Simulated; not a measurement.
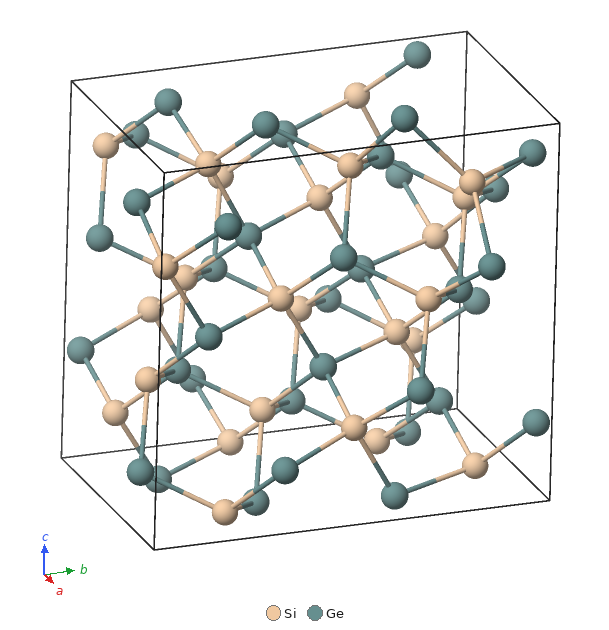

A ball-and-stick rendering, viewed slightly off an axis. One simulation cell is framed, with atoms on its boundary repeated. Cell: a = 10.226 Å, b = 10.226 Å, c = 10.226 Å, α = 83.80°, β = 83.80°, γ = 83.80°.

- Formula: Si25Ge24.
- Space group R3 (No. 146), lattice rhombohedral (trigonal R).
- In the cell are 25 Si, 24 Ge, which makes 1 formula unit.
- With all contacts inside bonding distance counted, the coordination numbers are Si 4 to 6 (mean 4.2) and Ge 4 to 5 (mean 4.1).
- The bonds build a three-dimensional framework.

The initial geometry was a structure listed in the Materials Project, repeated into a supercell with a point defect put in. Earlier steps of the study may have refined or changed the cell and positions. It was set up as input for a calculation with the program.
